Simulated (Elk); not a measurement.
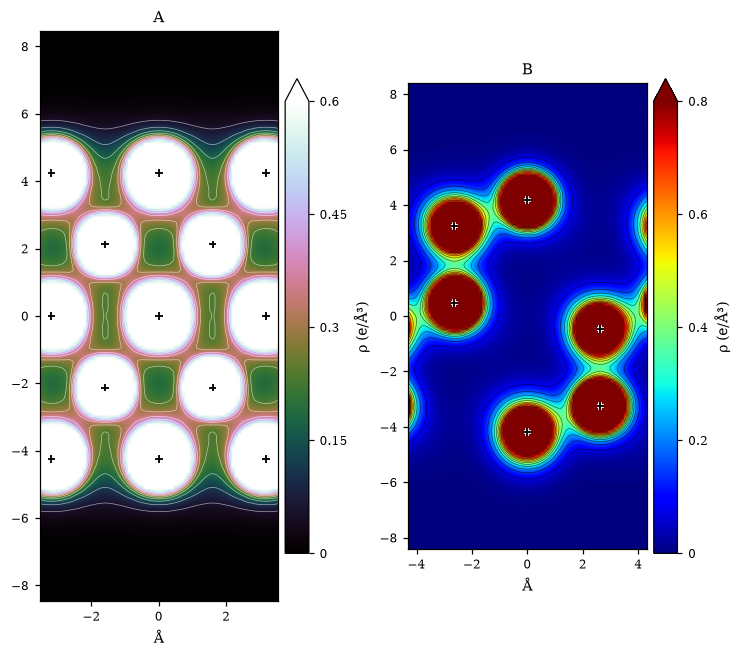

The electron density of 2 systems, each on a plane through atoms (crosses mark nuclei in the plane).

Level of theory: Kohn-Sham DFT of a periodic cell, LDA, APW+lo light in Elk 11.2.3 (patched build).

System 1: HgTe (slab), the (110) plane of the calculation cell, a cut from vacuum to vacuum. 

```xyz
6
Lattice="4.5587 0.0000 0.0000 -2.2794 3.9480 0.0000 0.0000 0.0000 23.3749" Properties=species:S:1:pos:R:3 pbc="T T T"
Te    0.0000    0.0000    7.5001
Hg    0.0000    2.6320    8.4306
Te    0.0000    2.6320   11.2223
Hg    2.2794    1.3160   12.1526
Te    2.2794    1.3160   14.9443
Hg    0.0000    0.0000   15.8748
```

System 2: Ti2Mo3 (slab), the (11̄0) plane of the calculation cell, a cut from vacuum to vacuum. 

```xyz
5
Lattice="2.8480 0.0000 0.0000 -1.0647 2.6415 0.0000 0.0000 0.0000 23.5014" Properties=species:S:1:pos:R:3 pbc="T T T"
Mo    0.0000    0.0000    7.5000
Ti    0.8917    1.3208    9.6253
Mo    0.0000    0.0000   11.7507
Ti    0.8917    1.3208   13.8762
Mo    0.0000    0.0000   16.0014
```

**Which map belongs to which system?**

Panel A is system 2, Ti2Mo3: the plane holds Mo and Ti. Ti–Mo (2.66 Å): ρ at the midpoint is about 0.35 e/Å³. Panel B is system 1, HgTe: the plane holds Te and Hg. Hg–Te (2.79 Å): ρ at the midpoint is about 0.38 e/Å³.

Timing: of two timed runs behind this (inputs of 5 to 6 atoms), the shorter took 29 s of wall time and the longer 2 min, on 8 threads of Arm Neoverse V2. For example: LDA band structure, 2 min. Launch command: `OMP_NUM_THREADS=8 elk`. The hosts were shared with other jobs, which can slow a run.
